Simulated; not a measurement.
Single-point calculation, with input and output: SrGa4

System: SrGa4 (5 atoms in the cell).
Method: DFT PBE, scalar-relativistic, plane waves, PAW, no spin polarisation.

The structure derives from an entry of the Crystallography Open Database. It belongs to a series of runs on one base structure; here: structure reported for this formula (I4/mmm, No. 139). Figures and captions count atoms from 1; the log counts them from 0 in places.

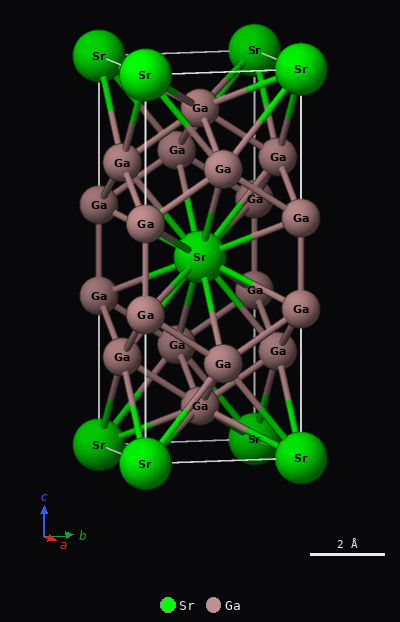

*The structure as given in the input (ball-and-stick view of the cell 2 times as large as that of the calculation, set on its symmetry axes, seen slightly off an axis).*

Input file:
```yaml
crystal:
  lattice:
    - [-2.2237, 2.2237, 5.365]
    - [2.2237, -2.2237, 5.365]
    - [2.2237, 2.2237, -5.365]
  atoms:
    - { symbol: Sr, position: [0.0, 0.0, 0.0] }
    - { symbol: Ga, position: [0.75, 0.25, 0.5] }
    - { symbol: Ga, position: [0.25, 0.75, 0.5] }
    - { symbol: Ga, position: [0.38299, 0.38299, 0.0] }
    - { symbol: Ga, position: [0.61701, 0.61701, 0.0] }
basis:
  ecutwfc: 420
kpoints:
  mp_grid: { grid: [6, 6, 6] }
hamiltonian:
  xc: pbe
scf:
  occupations: { method: gaussian, width: 0.1 }
  lower_state_search: "off"
output:
  forces: true
  stress: true
  eigenvalues: true
```

Hardware: 1 thread of Intel Xeon @ 2.90GHz (Ice Lake), 192 GiB of memory available, shared host.

Launch command:
```bash
dft run input.yaml --threads 1 --pin off --max-ram 2560MiB --backend cpu --events-out ev --progress --plain --runs-dir out
```

Log:
```
Engine: dft, x86_64-unknown-linux-gnu
Pseudopotentials: kind: paw
Pseudopotential: Sr, paw, valence charge 10, recommended cutoff 420 eV (normal), Sr.paw
Pseudopotential: Ga, paw, valence charge 13, recommended cutoff 420 eV (normal), Ga.paw
Functional definition: PBE
  parameter kappa = 0.804
  parameter beta = 0.06672455060314922
  exchange = pbe_x(kappa = kappa, mu = beta*pi^2/3)
  correlation = pbe_c(beta = beta)
Crystal: 5 atoms, lattice volume = 106.116 Å³
Basis set: ecut = 420 eV, 2113 PW (Γ), exchange–correlation on 90×90×90 points (8 copies of the dense FFT grid, shifted against one another)
Bands: 38, of which v1, the nominal top of the filled ones, is band 31 counted from 1 (30 counted from 0)
Symmetry: 16 space group operations
Space group: I4/mmm (ITA 139), of the structure as read, at distance tolerance 4.7e-5 Å
k-points: 30 of 216
Non-local potential: Sr, projectors of the file, l = 0: 3, l = 1: 2, l = 2: 2
Non-local potential: Ga, projectors of the file, l = 0: 2, l = 1: 2, l = 2: 3, l = 3: 1
PAW form: soft (Blöchl's): semilocal exchange-correlation on the pseudo side does not see the compensation charge
PAW one-centre angular grid: Sr, 110 points (default); XC on 64 Gauss nodes
PAW one-centre angular grid: Ga, 590 points (default); XC on 64 Gauss nodes
Initial density: superposition of atomic densities (neutral atoms: chi_scale 0, normalization atom), corrected by the library's trained network
Initial wavefunctions: pseudopotential atomic-orbital guess
Functional: x = pbe(κ = 0.804, μ = 0.2195149727645171), c = pbe(β = 0.06672455060314922)
SCF iter   1: F=—  HF=-18678.383187 eV  |F-HF|=—  |Δ(HF+E_count)|=         —  Δρ=1.96e-3  dr2=9.33e-3  ethr=1.77e-3  ⟨swp⟩=7.7  Hψ=5077  notcnv=0  defer=1
preconditioner: auto → Kerker (q_TF=auto, 2.495 Å⁻¹)  [metal: Δε(μ)=0.078 eV  Ē_g=15.566 eV  σ=0.100 eV  W_gap=0.41  n_scr=32 (ndim 8)  ℏωp=27.9 eV  f_vac=0.000  D(μ)=1.22/eV (n_scr^D=2)]
SCF iter   2: F=—  HF=-18678.381691 eV  |F-HF|=—  |Δ(HF+E_count)|=   1.50e-3  Δρ=1.43e-3  dr2=7.48e-3  ethr=1.50e-5  ⟨swp⟩=2.1  Hψ=2183  notcnv=0  defer=1
SCF iter   3: F=—  HF=-18678.380436 eV  |F-HF|=—  |Δ(HF+E_count)|=   1.26e-3  Δρ=8.05e-4  dr2=2.49e-3  ethr=1.21e-5  ⟨swp⟩=2.9  Hψ=1912  notcnv=0  defer=1
SCF iter   4: F=—  HF=-18678.379815 eV  |F-HF|=—  |Δ(HF+E_count)|=   6.21e-4  Δρ=4.43e-4  dr2=1.18e-4  ethr=4.01e-6  ⟨swp⟩=2.0  Hψ=1895  notcnv=0  defer=1
SCF iter   5: F=—  HF=-18678.379725 eV  |F-HF|=—  |Δ(HF+E_count)|=   8.97e-5  Δρ=1.25e-4  dr2=3.00e-5  ethr=1.91e-7  ⟨swp⟩=2.1  Hψ=1785  notcnv=0  defer=1
SCF iter   6: F=—  HF=-18678.379768 eV  |F-HF|=—  |Δ(HF+E_count)|=   4.35e-5  Δρ=7.52e-5  dr2=6.37e-6  ethr=4.83e-8  ⟨swp⟩=2.0  Hψ=1896  notcnv=0  defer=1
SCF iter   7: F=—  HF=-18678.379764 eV  |F-HF|=—  |Δ(HF+E_count)|=   4.56e-6  Δρ=2.90e-5  dr2=1.00e-6  ethr=1.03e-8  ⟨swp⟩=2.0  Hψ=1894  notcnv=0  defer=1
SCF iter   8: F=-18678.379764 eV  HF=-18678.379764 eV  |F-HF|=5.64e-10  |Δ(HF+E_count)|=   2.63e-8  Δρ=7.17e-6  dr2=8.02e-8  ethr=1.61e-10  ⟨swp⟩=8.2  Hψ=6119  notcnv=0
SCF 1 converged in 8 iterations: F = -18678.379764 eV  dr2 = 8.02e-8
  greatest PAW one-centre occupation: 0.995 electrons in one spin orbital (limit 2), on the Ga atom at site 2 (counted from 0), in its partial waves of l = 2
```

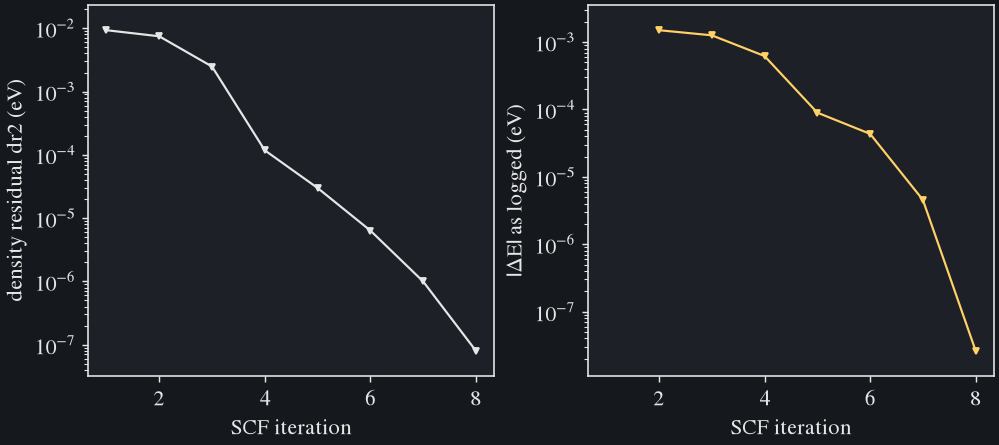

*Convergence of the self-consistent field: density residual dr2 and size of the energy change against the SCF iteration.*

The residual falls at every step.

```
SCF converged after 8 iterations
Free energy (F): -18678.379764 eV
Harris-Foulkes:  -18678.379764 eV  (|F-HF|=5.64e-10)
Internal energy: -18678.373974 eV  (E = F + TS)
E sigma→0 (E₀):  -18678.376869 eV
Entropy (-TS):   -0.005790 eV (-1.158 meV/atom)
Fermi energy:    9.935635 eV
--- Per-component energies (eV) ---
  E_band       = -222.896886
  E_kinetic    = 708.609939
  E_local      = -8489.068835  (includes V_loc(G=0)·N_el)
  E_nonlocal   = 1891.719411
  E_hartree    = 3866.076246
  E_xc         = -452.188480
  E_vxc        = -397.060600  (∫ρ·V_xc dr)
  E_paw        = -10640.349511  (= ΣΔE_a)
  E_vpaw       = -1669.254172  (= ΣTr[D̂ρ^β])
  E_aug_tail   = -0.000462  (compensation charges beyond the density's cutoff)
  E_ewald      = -5563.172282
  E_smearing   = -0.005790  (= −TS)
  E_closure    = -0.000000  (closes the sum)
  Σ components = -18678.379764   (vs F -18678.379764, Δ=0.00e0)
--- Forces (eV/Å), atoms counted from 1 ---
  atom   1  Sr    -0.00000000     0.00000000    -0.00000000
  atom   2  Ga     0.00000000     0.00000000     0.00000000
  atom   3  Ga    -0.00000000    -0.00000000     0.00000000
  atom   4  Ga    -0.00000000    -0.00000000    -0.11770247
  atom   5  Ga     0.00000000     0.00000000     0.11770247
  max |Σ_I F_I| component: 1.39e-17 eV/Å
--- Stress (GPa, compression-positive) ---
        1.269309       0.000000      -0.000000
        0.000000       1.269309       0.000000
        0.000000      -0.000000       1.496896
  P = ⅓ Tr σ = 1.3452 GPa (13.452 kbar)
--- Band table (eV; the first three rows and the last of 30) ---
  k-point 0: bands = ["-25.8307", "-7.9329", "-7.8480", "-7.8480", "-5.2821", "-5.2667", "-5.2435", "-5.2435", "-5.1840", "-5.1811", "-5.1003", "-5.1003", "-5.0867", "-4.9973", "-4.9837", "-4.9231", "-4.9226", "-4.9129", "-4.9129", "-4.8990", "-4.8689", "-4.8526", "-4.8526", "-4.8504", "-0.6397", "4.5940", "4.9912", "6.9875", "7.4930", "7.4930", "9.7569", "10.3772", "10.3772", "11.1081", "12.8994", "13.5837", "14.6490", "15.0840"]
  k-point 1: bands = ["-25.8291", "-7.9270", "-7.8764", "-7.8682", "-5.2898", "-5.2446", "-5.2387", "-5.2082", "-5.1984", "-5.1983", "-5.1571", "-5.0855", "-5.0303", "-5.0040", "-4.9916", "-4.9759", "-4.9330", "-4.9188", "-4.9101", "-4.8925", "-4.8898", "-4.8644", "-4.8164", "-4.8061", "-0.2004", "4.3692", "5.1027", "5.1034", "7.4682", "8.5445", "8.7097", "10.1964", "11.9980", "12.2313", "12.4321", "13.4545", "14.4717", "14.8893"]
  k-point 2: bands = ["-25.8259", "-7.9186", "-7.9184", "-7.9080", "-5.2791", "-5.2612", "-5.2187", "-5.2104", "-5.2074", "-5.1918", "-5.1473", "-5.1170", "-5.1151", "-5.0069", "-4.9685", "-4.9623", "-4.9511", "-4.9189", "-4.9145", "-4.8827", "-4.8661", "-4.8300", "-4.7982", "-4.7838", "1.0081", "3.8433", "3.9812", "4.4950", "7.4329", "7.6866", "7.6988", "10.7264", "12.0293", "13.0293", "13.4344", "14.5012", "14.5845", "14.6897"]
  k-point 29: bands = ["-25.8306", "-7.9523", "-7.8469", "-7.8469", "-5.2875", "-5.2582", "-5.1876", "-5.1876", "-5.1790", "-5.1790", "-5.1685", "-5.1137", "-5.1128", "-5.1079", "-5.0240", "-4.9250", "-4.9250", "-4.9231", "-4.9044", "-4.9031", "-4.8560", "-4.8210", "-4.8210", "-4.7914", "0.0809", "1.8445", "6.6380", "7.4037", "7.4037", "9.7588", "9.8790", "11.2034", "11.4470", "11.4470", "12.3661", "12.4323", "13.7042", "13.7042"]
```

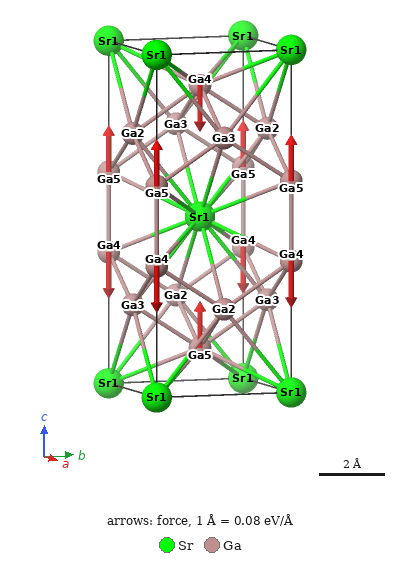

*Forces on the atoms as red arrows (ball-and-stick view of the cell 2 times as large as that of the calculation, set on its symmetry axes, seen slightly off an axis; atoms are numbered from 1 in the order of the input).*

The largest act on Ga4, Ga5 (0.12 eV/Å). The geometry is not a stationary point of this energy.

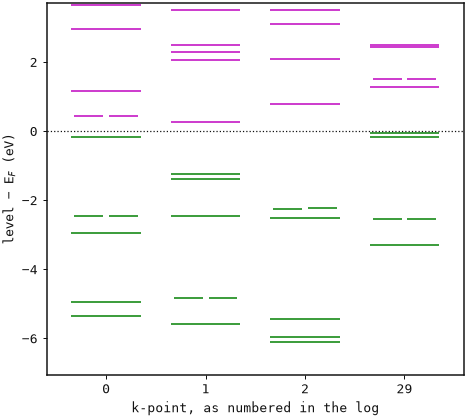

*Kohn–Sham levels near the Fermi level (dotted) at the few k-points that the log prints; levels within 0.02 eV of each other stand side by side.*

The system is metallic on the full mesh.

Results in brief:

| quantity | value |
| --- | --- |
| outcome | converged |
| space group (tolerance 0.01 Å) | I4/mmm (139) |
| electrons treated | 62 |
| free energy | −18678.3798 eV |
| Fermi energy | 9.936 eV |
| gap on the k-point mesh | none (metallic) |
| pressure | 1.35 GPa |
| largest force (length of the vector) | 0.118 eV/Å |
| wall time | 6.8 s |
| peak memory | 0.49 GiB |
